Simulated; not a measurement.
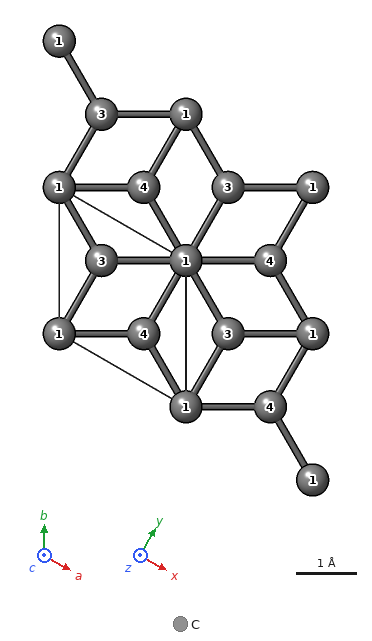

Energy scan for solid C (P6_3/mmc), in which the cell is strained in shear in the xy plane, with the atoms kept at their fractional coordinates. x, y and z are the Cartesian axes of the input. The picture shows the reference cell. A ball-and-stick model of the cell of the calculation, repeated 2 × 2 × 1 with one cell outlined, seen along the c axis.

Theory: DFT PBE, scalar-relativistic, plane waves, PAW. Settings: plane-wave cutoff 420 eV; k-point mesh 24 × 24 × 6; occupations gaussian; smearing width 0.15 eV; no spin polarisation. Energies (free energies at the smearing named) are counted from the relaxed crystal.

```
CELL_PARAMETERS angstrom
2.46653 0.00000 0.00000
-1.23327 2.13608 0.00000
0.00000 0.00000 8.51285
ATOMIC_POSITIONS crystal
C 0.00000 0.00000 0.00250
C 0.00000 0.00000 0.50250
C 0.33333 0.66667 0.00250
C 0.66667 0.33333 0.50250
```

> Predict the energy profile (the strain: −0.1000, −0.0750, −0.0500, −0.0250, 0.0000, 0.0125, 0.0250, 0.0375, 0.0500, 0.0625, 0.0750, 0.0875, 0.1000).

| engineering shear strain | ΔE (meV/atom) |
| --- | --- |
| −0.1000 | 125.3 |
| −0.0750 | 70.2 |
| −0.0500 | 31.0 |
| −0.0250 | 7.7 |
| 0.0000 | 0.0 |
| 0.0125 | 1.9 |
| 0.0250 | 7.7 |
| 0.0375 | 17.3 |
| 0.0500 | 31.0 |
| 0.0625 | 48.6 |
| 0.0750 | 70.2 |
| 0.0875 | 95.8 |
| 0.1000 | 125.3 |

Points that are alike by symmetry were computed once.

The lowest computed point lies at the strain 0.00 (0.0 meV/atom). The end points stand at 125.3 meV/atom (−0.10) and 125.3 meV/atom (0.10). The curvature at zero strain, (1/V) d²E/dε², is about 350 GPa; it is C₆₆ with clamped ions. The distortion takes the space group from P6_3/mmc to P2_1/m. At the strain −0.10 the cell of the drawing goes a 2.467 → 2.470 Å, b 2.467 → 2.574 Å, γ 120.0° → 124.2°.

As a plot (hollow markers are points alike by symmetry):

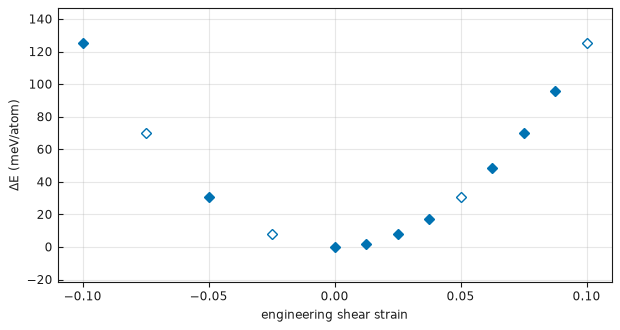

Limits of the set-up: without a dispersion correction the spacing of layers or molecules that only dispersion holds together is unreliable.

Timing: 9 of the runs behind this (PBE single point; inputs of 4 atoms) took 9 to 42 s of wall time each (median 31 s), on one thread of Intel Xeon Platinum 8175M (Skylake/Cascade Lake). Launch command: `dft run input.yaml --threads 1 --pin off --max-ram 2560MiB --backend cpu --events-out ev --progress --plain --runs-dir out`. The hosts were shared with other jobs. The program was a development build.
